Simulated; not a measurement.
NbP

```
Nb P
1.0
     3.34985    0.00000    0.00000
     0.00000    3.34985    0.00000
     0.00000    0.00000   11.48022
Nb P
4 4
Direct
  0.50000 0.50000 0.99995
  0.00000 0.00000 0.49995
  0.50000 0.00000 0.24995
  0.00000 0.50000 0.74995
  0.00000 0.00000 0.08268
  0.50000 0.50000 0.58268
  0.00000 0.50000 0.33268
  0.50000 0.00000 0.83268
```

Space group I4₁md; a cell that goes back to a database of computed crystals (as listed there, or changed since), not necessarily the ambient phase.

Computed with DFT PBE, scalar-relativistic, plane waves, PAW.

> What can the converged valence pseudo-density and electron localisation function tell about the bonding?

Nb–P (2.55 Å): ρ at the midpoint is about 0.44 e/Å³; the ELF peaks at about 0.85 in the valence shell of P, 0.8 Å from its nucleus, and is about 0.40 at the midpoint.

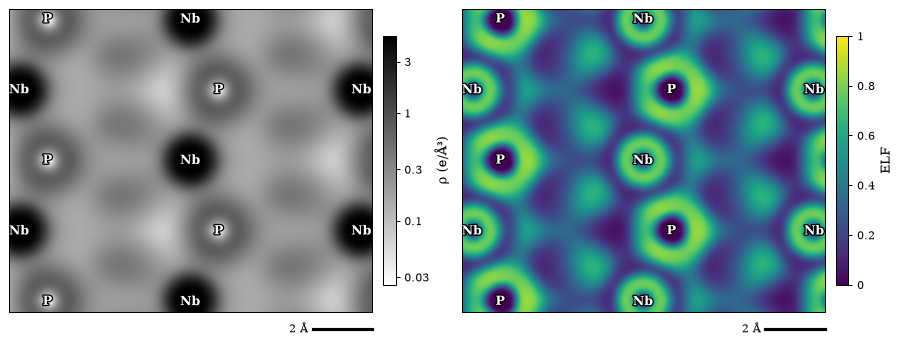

Computed valence pseudo-density and electron localisation function on the (110) plane of the conventional cell, in this order. 

Core electrons are frozen (PAW), and the valence fields are smoothed inside the atomic spheres.

Cost: the PBE relaxation behind this (4 atoms in its input) took 63 s of wall time on 2 threads (processor not recorded). Command: `dft run input.yaml --threads 2 --pin off --max-ram 5120MiB --backend cpu --events-out ev --progress --plain --runs-dir out`. The program was a development build.
